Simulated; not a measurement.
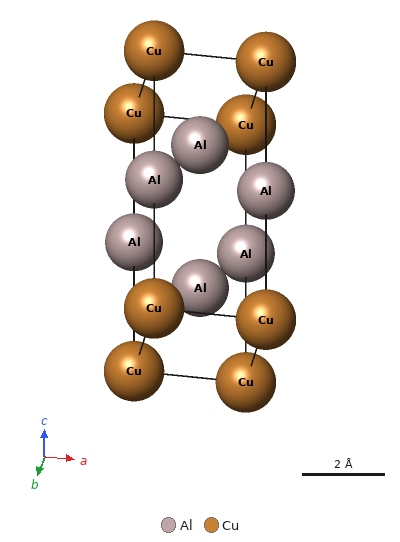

Figure 1. The structure (spheres-only view of the cell of the calculation, seen at an oblique angle).

Band-structure calculation of Al$_{3}$Cu

Al$_{3}$Cu (P4/mmm, 4 atoms in the cell), computed with DFT r2SCAN, scalar-relativistic, plane waves, PAW, no spin polarisation.

The structure derives from a Materials Project entry.

## The program's output
```
scf.n_extra_bands = 10 over 14 filled bands (N_el = 28.0): the run solves 24 bands
Engine: dft, x86_64-unknown-linux-gnu
Pseudopotentials: kind: paw
Pseudopotential: Al, paw, valence charge 3, recommended cutoff 500 eV (meta_gga), Al.paw
Pseudopotential: Cu, paw, valence charge 19, recommended cutoff 500 eV (meta_gga), Cu.paw
Functional definition: r2SCAN
  parameter k0 = 0.174
  parameter k1 = 0.065
  parameter a1 = 4.9479
  exchange = r2scan_x(k0 = k0, k1 = k1, a1 = a1)
  correlation = r2scan_c
Crystal: 4 atoms, lattice volume = 60.306 Å³
Basis set: ecut = 500 eV, 1483 PW (Γ), exchange–correlation on 96×96×240 points (64 copies of the dense FFT grid, shifted against one another)
Bands: 24, of which v1, the nominal top of the filled ones, is band 14 counted from 1 (13 counted from 0)
Symmetry: 16 space group operations
Space group: P4/mmm (ITA 123), of the structure as read, at distance tolerance 3.9e-5 Å
k-points: 180 of 1536
Non-local potential: Al, projectors of the file, l = 0: 2, l = 1: 2, l = 2: 1
Non-local potential: Cu, projectors of the file, l = 0: 3, l = 1: 2, l = 2: 3, l = 3: 1
PAW form: soft (Blöchl's): semilocal exchange-correlation on the pseudo side does not see the compensation charge
PAW frozen core: Al, regenerated for the run's functional (the file was generated under x = pbe(κ = 0.804, μ = 0.2195149727645171), c = pbe(β = 0.06672455060314922))
PAW frozen core: Cu, regenerated for the run's functional (the file was generated under x = pbe(κ = 0.804, μ = 0.2195149727645171), c = pbe(β = 0.06672455060314922))
PAW one-centre angular grid: Al, 302 points (default); XC on 160 Gauss nodes
PAW one-centre angular grid: Cu, 590 points (default); XC on 160 Gauss nodes
Initial density: superposition of atomic densities (neutral atoms: chi_scale 0, normalization atom), corrected by the library's trained network
Initial wavefunctions: pseudopotential atomic-orbital guess
Functional: x = r2scan, c = r2scan; τ floored in thin density (d = 2e-4 eV/Å³)
SCF iter   1: F=—  HF=-8252.824942 eV  |F-HF|=—  |Δ(HF+E_count)|=         —  Δρ=2.25e-2  dr2=3.01e-1  dr2_τ=1.38e-2  ethr=1.77e-3  ⟨swp⟩=5.8  Hψ=22336  notcnv=0  defer=175
preconditioner: auto → Kerker (q_TF=auto, 2.401 Å⁻¹)  [metal: Δε(μ)=0.027 eV  Ē_g=10.957 eV  σ=0.100 eV  W_gap=0.15  n_scr=16 (ndim 8)  ℏωp=21.4 eV  f_vac=0.000  D(μ)=1.61/eV (n_scr^D=4)]
SCF iter   2: F=—  HF=-8252.852206 eV  |F-HF|=—  |Δ(HF+E_count)|=   2.73e-2  Δρ=1.90e-2  dr2=1.18e-1  dr2_τ=1.14e-3  ethr=1.07e-3  ⟨swp⟩=2.0  Hψ=8287  notcnv=0  defer=661
SCF iter   3: F=—  HF=-8252.819754 eV  |F-HF|=—  |Δ(HF+E_count)|=   3.25e-2  Δρ=5.11e-3  dr2=3.20e-2  dr2_τ=4.74e-5  ethr=4.20e-4  ⟨swp⟩=2.0  Hψ=6233  notcnv=0  defer=661
SCF iter   4: F=—  HF=-8252.815415 eV  |F-HF|=—  |Δ(HF+E_count)|=   4.34e-3  Δρ=1.46e-3  dr2=1.52e-3  dr2_τ=9.77e-6  ethr=1.14e-4  ⟨swp⟩=1.0  Hψ=5752  notcnv=0  defer=647
SCF iter   5: F=—  HF=-8252.815542 eV  |F-HF|=—  |Δ(HF+E_count)|=   1.27e-4  Δρ=6.83e-4  dr2=6.41e-4  dr2_τ=2.01e-6  ethr=5.43e-6  ⟨swp⟩=2.3  Hψ=4989  notcnv=0  defer=647
SCF iter   6: F=—  HF=-8252.815450 eV  |F-HF|=—  |Δ(HF+E_count)|=   9.14e-5  Δρ=2.45e-4  dr2=3.63e-5  dr2_τ=1.14e-7  ethr=2.29e-6  ⟨swp⟩=1.2  Hψ=3715  notcnv=0  defer=647
SCF iter   7: F=—  HF=-8252.815451 eV  |F-HF|=—  |Δ(HF+E_count)|=   7.57e-7  Δρ=4.84e-5  dr2=1.52e-6  dr2_τ=6.89e-9  ethr=1.30e-7  ⟨swp⟩=2.0  Hψ=5088  notcnv=0  defer=647
SCF iter   8: F=—  HF=-8252.815451 eV  |F-HF|=—  |Δ(HF+E_count)|=   2.11e-7  Δρ=2.06e-5  dr2=2.32e-7  dr2_τ=5.91e-10  ethr=5.42e-9  ⟨swp⟩=2.4  Hψ=5491  notcnv=0  defer=647
SCF iter   9: F=-8252.815451 eV  HF=-8252.815451 eV  |F-HF|=9.08e-10  |Δ(HF+E_count)|=   9.34e-9  Δρ=3.20e-6  dr2=6.16e-9  dr2_τ=1.76e-11  ethr=3.57e-10  ⟨swp⟩=11.4  Hψ=25540  notcnv=0
SCF 1 converged in 9 iterations: F = -8252.815451 eV  dr2 = 6.16e-9
  greatest PAW one-centre occupation: 1.000 electrons in one spin orbital (limit 2), on the Cu atom at site 3 (counted from 0), in its partial waves of l = 0
```

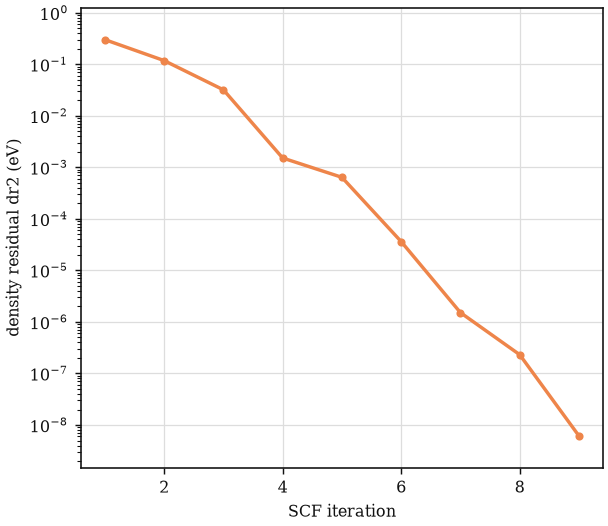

Figure 2. Convergence of the self-consistent field: density residual dr2 against the SCF iteration. The residual falls at every step.

```
NSCF: frozen V_eff on 129 k-points
NSCF: frozen V_eff on 455 k-points
SCF converged after 9 iterations
Free energy (F): -8252.815451 eV
Harris-Foulkes:  -8252.815451 eV  (|F-HF|=9.08e-10)
Internal energy: -8252.807621 eV  (E = F + TS)
E sigma→0 (E₀):  -8252.811536 eV
Entropy (-TS):   -0.007830 eV (-1.957 meV/atom)
Fermi energy:    9.926669 eV
--- Per-component energies (eV) ---
  E_band       = -484.312733
  E_kinetic    = 368.834081
  E_local      = -7579.576606  (includes V_loc(G=0)·N_el)
  E_nonlocal   = 420.600335
  E_hartree    = 3504.311702
  E_xc         = -194.451317
  E_vxc        = -219.418273  (∫ρ·V_xc dr)
  E_paw        = -3094.700487  (= ΣΔE_a)
  E_vpaw       = -496.422157  (= ΣTr[D̂ρ^β])
  E_aug_tail   = 0.000144  (compensation charges beyond the density's cutoff)
  E_vtau       = 13.040084  (kinetic-family band-sum trace: ∫τ·v_τ [+ j·A + Jᵃ·Aᵃ] dr)
  E_ewald      = -1677.344040
  E_core_change = -0.481432  (= ΣΔE_core)
  E_smearing   = -0.007830  (= −TS)
  E_closure    = -0.000000  (closes the sum)
  Σ components = -8252.815451   (vs F -8252.815451, Δ=0.00e0)
--- Forces (eV/Å), atoms counted from 1 ---
  atom   1  Al    -0.00000000     0.00000000     0.00000000
  atom   2  Al     0.00000000     0.00000000    -0.06659098
  atom   3  Al     0.00000000     0.00000000     0.06659098
  atom   4  Cu    -0.00000000     0.00000000     0.00000000
  max |Σ_I F_I| component: 1.23e-31 eV/Å
--- Stress (GPa, compression-positive) ---
       -3.322312       0.000000       0.000000
        0.000000      -3.322312       0.000000
        0.000000       0.000000      -3.238451
  P = ⅓ Tr σ = -3.2944 GPa (-32.944 kbar)
--- Band table (eV; the first three rows and the last of 180) ---
  k-point 0: bands = ["-107.5176", "-63.3698", "-63.2953", "-63.2953", "-1.7765", "0.7054", "1.0687", "5.3996", "5.4470", "6.2965", "6.2965", "6.6757", "7.9602", "10.4250", "16.5315", "16.8972", "16.8972", "18.1565", "19.3526", "19.3526", "19.5126", "19.5126", "20.3910", "20.6702"]
  k-point 1: bands = ["-107.5176", "-63.3698", "-63.2953", "-63.2953", "-1.7023", "0.0708", "1.8302", "5.3505", "5.3996", "6.2964", "6.2964", "6.6757", "7.3199", "11.2819", "16.5319", "16.9687", "16.9687", "18.1239", "18.6710", "18.6710", "19.0689", "20.3186", "20.3186", "20.4819"]
  k-point 2: bands = ["-107.5176", "-63.3698", "-63.2953", "-63.2953", "-1.4816", "-0.5780", "2.8487", "4.8963", "5.3996", "6.2964", "6.2964", "6.5382", "6.6757", "12.8602", "16.5327", "17.0598", "17.1810", "17.1810", "18.0471", "18.0471", "18.0635", "20.6682", "21.2247", "21.3134"]
  k-point 179: bands = ["-107.5153", "-63.3665", "-63.3129", "-63.3129", "4.5143", "5.2024", "5.2024", "6.0288", "7.0368", "8.0167", "8.0167", "8.1506", "8.1506", "9.3962", "9.3971", "10.5490", "11.7188", "13.3350", "13.3350", "13.6429", "13.6429", "14.7993", "15.1496", "15.2062"]
--- Löwdin populations: 4 sites ---
  site symbol       q [e]
     0     Al      2.9379
     1     Al      3.2384
     2     Al      3.2384
     3     Cu     18.3403
  spilling = 0.008750 (of n_electrons = 28.000000)
--- Bader charges: 4 sites ---
  site symbol  charge [e]  shift [e]
     0     Al      0.0222     0.0000
     1     Al      0.5750     0.0005
     2     Al      0.5750     0.0005
     3     Cu     -1.1722     0.0010
  estimated error of the sums over rays = 2.5e-4 e
```

## File populations.tsv
```
# site	symbol	l	j	q
# orbitals = lowdin
# n_electrons = 28.000000
# spilling = 0.008750
0	Al	0_3S	-	0.919743
0	Al	1_3P	-	2.018130
1	Al	0_3S	-	0.910754
1	Al	1_3P	-	2.327675
2	Al	0_3S	-	0.910754
2	Al	1_3P	-	2.327675
3	Cu	0_3S	-	1.986691
3	Cu	0_4S	-	0.647027
3	Cu	1_3P	-	5.996733
3	Cu	2_3D	-	9.709830
```

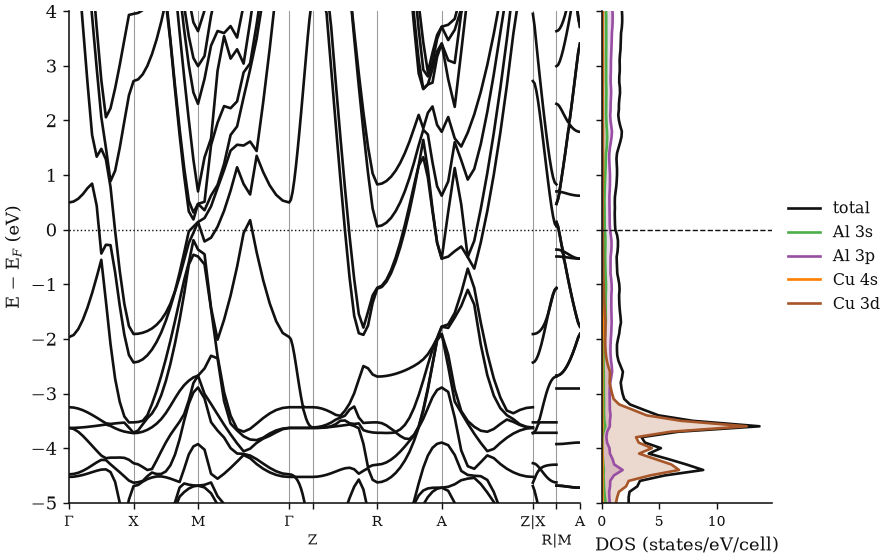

Figure 3. Band structure along Γ–X–M–Γ–Z–R–A–Z|X–R|M–A and density of states (projected on Löwdin-orthogonalised atomic shells), with energies from the Fermi level. Bands cross the Fermi level: a metal at this level of theory.

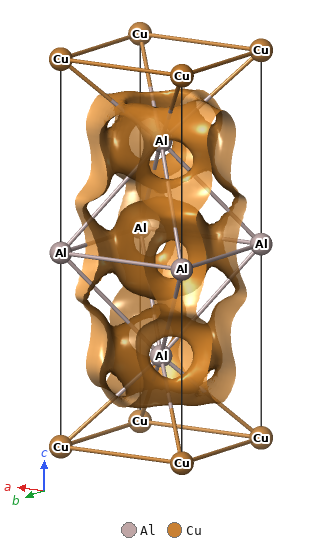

Figure 4. Isosurface of the ELF at 0.55 (orange), seen at an oblique angle. Only the valence region is drawn (cores and ρ < 0.01 e/Å³ removed). Sticks mark near contacts. The outline is the cell set on symmetry axes. The ELF exceeds this value in sheets that run through the cell in two directions, counted in one cell of 4 atoms.  Values along some short contacts: Al–Cu (2.62 Å): the ELF is about 0.45 at the midpoint; no localised pair between them. Al–Al (2.80 Å): the ELF peaks at about 0.65 between the atoms. In a PAW calculation such maps are meaningful between the atoms, not at the nuclei.

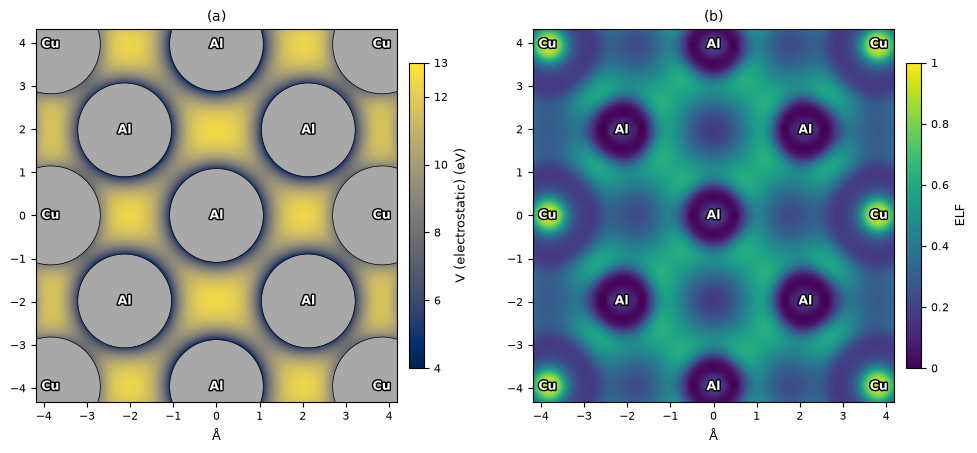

Figure 5. (a) electrostatic potential energy of an electron; (b) electron localisation function on the (11̄0) plane of the conventional cell. Grey discs, where drawn, cover atomic cores. The section cuts through Al and Cu sites. Al–Cu (2.62 Å): the ELF is about 0.45 at the midpoint; no localised pair between them. Al–Al (2.91 Å): the ELF peaks at about 0.60 between the atoms. The strong features right at Cu lie inside the PAW spheres (semicore, d or f shells) and say nothing about bonding. Outside the cores the potential energy rises away from the atoms and is highest about 2.0 Å from the nearest atoms; outside the discs it spans about 8 eV, and its zero is arbitrary.

This output came from the following input.

## Input file
```yaml
crystal:
  lattice:
    - [2.8029787992, 0.0, 0.0]
    - [0.0, 2.8029787992, 0.0]
    - [0.0, 0.0, 7.6757986744]
  atoms:
    - { symbol: Al, position: [0.0, 0.0, 0.5] }
    - { symbol: Al, position: [0.5, 0.5, 0.2227835996] }
    - { symbol: Al, position: [0.5, 0.5, 0.7772164004] }
    - { symbol: Cu, position: [0.0, 0.0, 0.0] }
basis:
  ecutwfc: 500
kpoints:
  mp_grid: { grid: [16, 16, 6] }
  band_path:
    path:
      - [[0.0, 0.0, 0.0], [0.0, 0.5, 0.0], [0.5, 0.5, 0.0], [0.0, 0.0, 0.0], [0.0, 0.0, 0.5], [0.0, 0.5, 0.5], [0.5, 0.5, 0.5], [0.0, 0.0, 0.5]]
      - [[0.0, 0.5, 0.0], [0.0, 0.5, 0.5]]
      - [[0.5, 0.5, 0.0], [0.5, 0.5, 0.5]]
    npoints: 14
hamiltonian:
  xc: r2scan
scf:
  occupations: { method: gaussian, width: 0.1 }
  n_extra_bands: 10
output:
  forces: true
  stress: true
  eigenvalues: true
  populations: true
  dos: { projected: true, de: 0.02, nscf_kmesh: { grid: [24, 24, 9] } }
  bader: true
  write_density: true
  write_potential: true
  elf: true
  volumetric_format: npy
```

Launched with:
```bash
dft run input.yaml --threads 1 --pin off --max-ram 2560MiB --backend cpu --events-out ev --progress --plain --runs-dir out
```

## Summary

```csv
quantity,value
outcome,converged
space group (tolerance 0.01 Å),P4/mmm (123)
electrons treated,28
free energy,−8252.8155 eV
Fermi energy,9.927 eV
gap on the k-point mesh,none (metallic)
pressure,−3.29 GPa
largest force (length of the vector),0.067 eV/Å
hardware,"1 thread of Intel Xeon @ 2.50GHz (Skylake/Cascade Lake), 192 GiB of memory available, shared host"
wall time,2.4 min
peak memory,0.87 GiB
```
